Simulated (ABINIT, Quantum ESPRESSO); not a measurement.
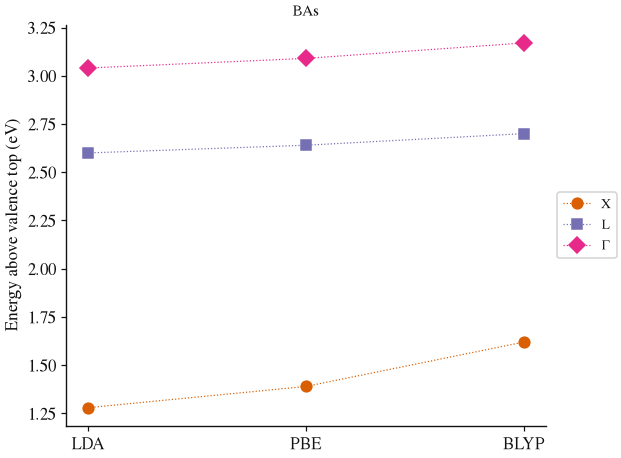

Lowest conduction level at each named k point, counted from the valence-band top at Γ, by several methods on one cell of zincblende BAs, space group F-43m, 2 atoms in the primitive cell; cubic a = 4.777 Å. All runs are with spin-orbit coupling and carry no moments. The smallest gap lies off these points.

How do the methods rank at X?

Answer. From low to high: LDA 1.28, PBE 1.39, BLYP 1.62 eV.

Do the methods agree on which of these conduction levels is lowest?

Answer. Yes: all put it at X.

```csv
method,program,X (eV),L (eV),Γ (eV)
LDA,ABINIT,1.28,2.60,3.04
PBE,Quantum ESPRESSO,1.39,2.64,3.09
BLYP,ABINIT,1.62,2.70,3.17
```

Settings. LDA: JTH PAW LDA v2.0, 10×10×10 k mesh, 408 eV cutoff, Fermi-Dirac smearing of 0.05 eV (ABINIT). PBE: PseudoDojo 0.4 FR PBE standard, 10×10×10 k mesh, 1143 eV cutoff, Fermi-Dirac smearing of 0.05 eV (Quantum ESPRESSO 7.5). BLYP: JTH PAW PBE v2.0, 10×10×10 k mesh, 408 eV cutoff, Fermi-Dirac smearing of 0.05 eV (ABINIT).

These are three of the 8 methods that were run on this cell. The runs come from different programs, which adds differences of its own. LDA, GGA and most meta-GGA functionals understate gaps. BLYP: the PAW data sets were made with another functional. Over all k points computed the smallest gap is 1.06 eV in LDA, 1.13 eV in PBE and 1.35 eV in BLYP.

Run times (inputs of 2 atoms), wall time on one thread of Arm Neoverse V1 or Arm Neoverse V2: PBE band structure with spin-orbit coupling in Quantum ESPRESSO, 3.7 min. The hosts were shared with other jobs, which can slow a run.
